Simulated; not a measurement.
Consider TiAl3.

Input file:

```
crystal:
  lattice:
    - [3.95567125, 0.0, 0.0]
    - [0.0, 3.95567125, 0.0]
    - [0.0, 0.0, 7.9113425]
  atoms:
    - { symbol: Ti, position: [-0.0178757722, -0.0178757722, 0.0] }
    - { symbol: Ti, position: [0.0178757722, 0.0178757722, 0.5] }
    - { symbol: Al, position: [0.4844597616, 0.4844597616, 0.0] }
    - { symbol: Al, position: [0.5155402384, 0.5155402384, 0.5] }
    - { symbol: Al, position: [0.5, 0.0, 0.25] }
    - { symbol: Al, position: [0.5, 0.0, 0.75] }
    - { symbol: Al, position: [0.0, 0.5, 0.25] }
    - { symbol: Al, position: [0.0, 0.5, 0.75] }
basis:
  ecutwfc: 500
kpoints:
  mp_grid: { grid: [12, 12, 6] }
hamiltonian:
  xc: r2scan
scf:
  occupations: { method: gaussian, width: 0.15 }
output:
  forces: true
  stress: true
  eigenvalues: true
  write_density: true
  write_potential: true
  elf: true
  volumetric_format: npy
```

Run with:

```sh
dft run input.yaml --threads 2 --pin off --max-ram 5120MiB --backend cpu --events-out ev --progress --plain --runs-dir out
```

Below, planes, directions and counts refer to the conventional cell (a = 5.59 Å, b = 5.59 Å, c = 7.91 Å, α = 90.00°, β = 90.00°, γ = 90.00°).

Space group Cmcm; a cell that goes back to a database of computed crystals (as listed there, or changed since), not necessarily the ambient phase; not relaxed (largest force 0.6 eV/Å); computed without spin polarisation.

Method: DFT r2SCAN, scalar-relativistic, plane waves, PAW.

**What will maps of the valence pseudo-density and electron localisation function show?**

Ti–Al (2.75 Å): ρ is about 0.23 e/Å³ halfway; the ELF is about 0.40 at the midpoint.
Al–Al (2.75 Å): ρ is about 0.24 e/Å³ halfway; the ELF peaks at about 0.70 between the atoms.
Al–Al (2.80 Å): ρ is about 0.23 e/Å³ halfway; the ELF peaks at about 0.65 between the atoms.
Ti–Al (2.81 Å): ρ is about 0.21 e/Å³ halfway; the ELF is about 0.35 at the midpoint.

**Does the calculation give a band gap?**

It is gapless in this calculation (a metal or semimetal).

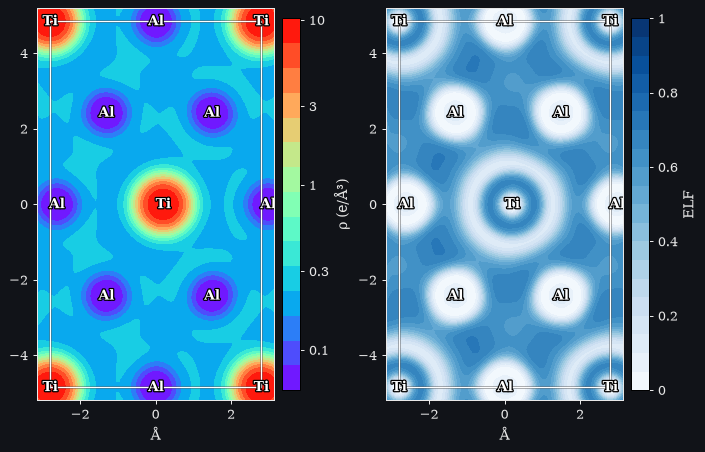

Computed valence pseudo-density and electron localisation function on the (101̄) plane of the conventional cell, in this order. 

The density is the valence pseudo-density of a PAW calculation; it isn't the true density close to the nuclei.

Cost: the r2SCAN single point behind this (8 atoms in its input) took 41 s on 2 threads of Intel Xeon Platinum 8488C (Sapphire Rapids), with a peak memory of 1 GiB. The host was shared, and the program was a development build.
